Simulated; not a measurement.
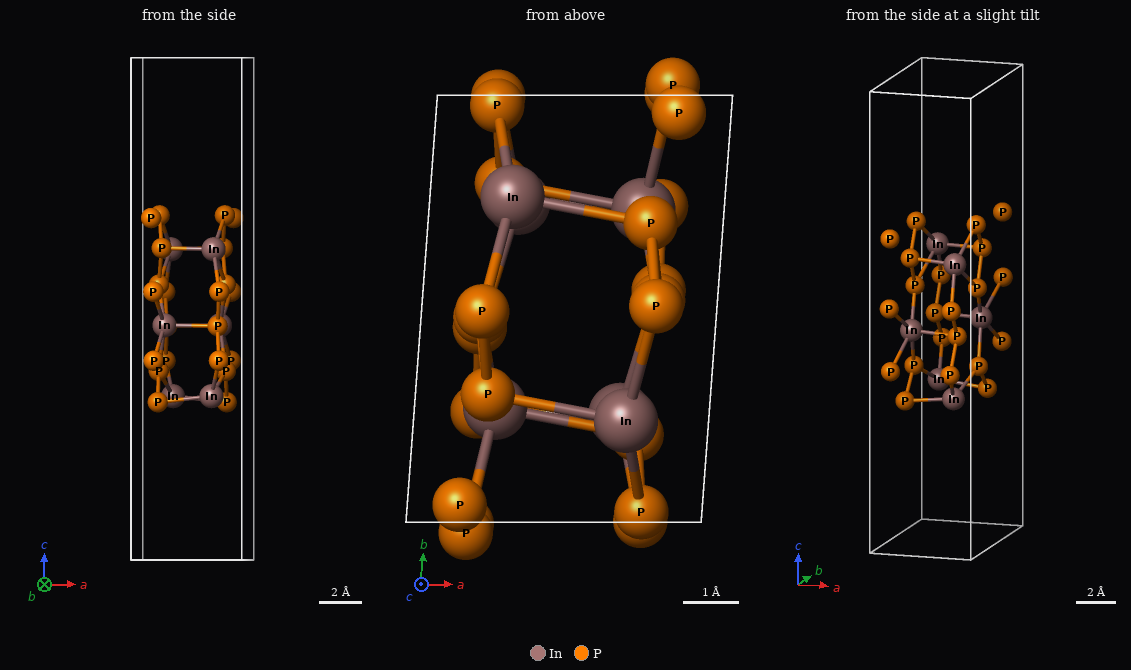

A ball-and-stick picture of a periodic slab, seen from the side, from above and from the side at a slight tilt. The surface normal points up in side views; the box is the simulation cell.

The cell holds 6 In, 18 P. The slab was cut from bulk InP3 (R-3m).

Question: Name the terminations.

Answer: The top face ends in P, the bottom face in In and P. The faces differ, so the slab can carry a dipole.

Question: How far apart are the outermost atoms along the normal?

Answer: About 9 Å from the lowest to the highest atom, with about 15 Å of vacuum to the next image.

Question: Which crystal face is exposed?

Answer: (1 1 0).

Computational set-up: unnamed code, DFT PBEsol, scalar-relativistic, plane waves, PAW, an energy cutoff of 420 eV, a 7×5×1 k-point grid, Gaussian smearing of 0.1 eV, no spin polarisation.

Question: Predict the work functions of both surfaces.

Answer: 5.09 eV at the top and 4.37 eV at the bottom.

Source of the structure: a structure based on an entry of the Crystallography Open Database, from which, or from its relaxed cell, a slab was cut. The atoms were relaxed in a fixed cell with DFT PBEsol, scalar-relativistic, plane waves, PAW.

Cost: the PBEsol relaxation behind this (24 atoms in its input) took 28 min on 2 threads of Intel Xeon Platinum 8259CL (Skylake/Cascade Lake), with a peak memory of 2.7 GiB. The command was `dft run input.yaml --threads 2 --pin off --max-ram 5120MiB --backend cpu --events-out ev --progress --plain --runs-dir out`. The host was shared, and the program was a development build.
